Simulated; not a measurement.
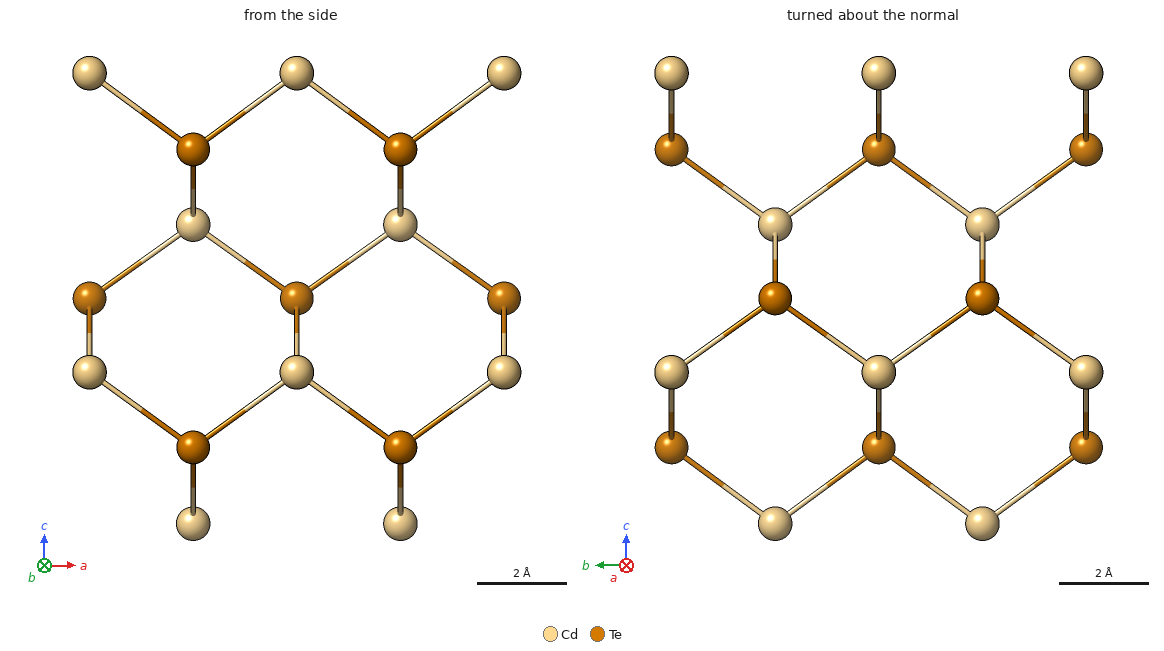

A ball-and-stick picture of a periodic slab, seen from the side and turned about the normal. The surface normal points up in side views; the vacuum is left out. 2×2 cells are drawn in the plane, with atoms at the edges repeated.

The cell holds 4 Cd, 3 Te. The slab was cut from bulk CdTe (F-43m).

> Name the terminations.

The top face ends in Cd, the bottom face in Cd. The two faces are alike.

> Give the thickness from the bottom atom to the top atom.

About 10 Å from the lowest to the highest atom.

> How are the atomic planes stacked?

Seven planes: Cd / Te / Cd / Te / Cd / Te / Cd.

> Index the surface.

(1 0 0).

The structure was taken from a structure based on an entry of the Crystallography Open Database, from which, or from its relaxed cell, a slab was cut. The atoms were relaxed in a fixed cell with the program, DFT PBE, scalar-relativistic, plane waves, PAW.

Timing: the PBE relaxation behind this (7 atoms in its input) needed 5.6 min on one thread of virtual AMD Turin (Zen 5), with a peak memory of 1.1 GiB. The host was shared, so the time is rough. The program was a development build.
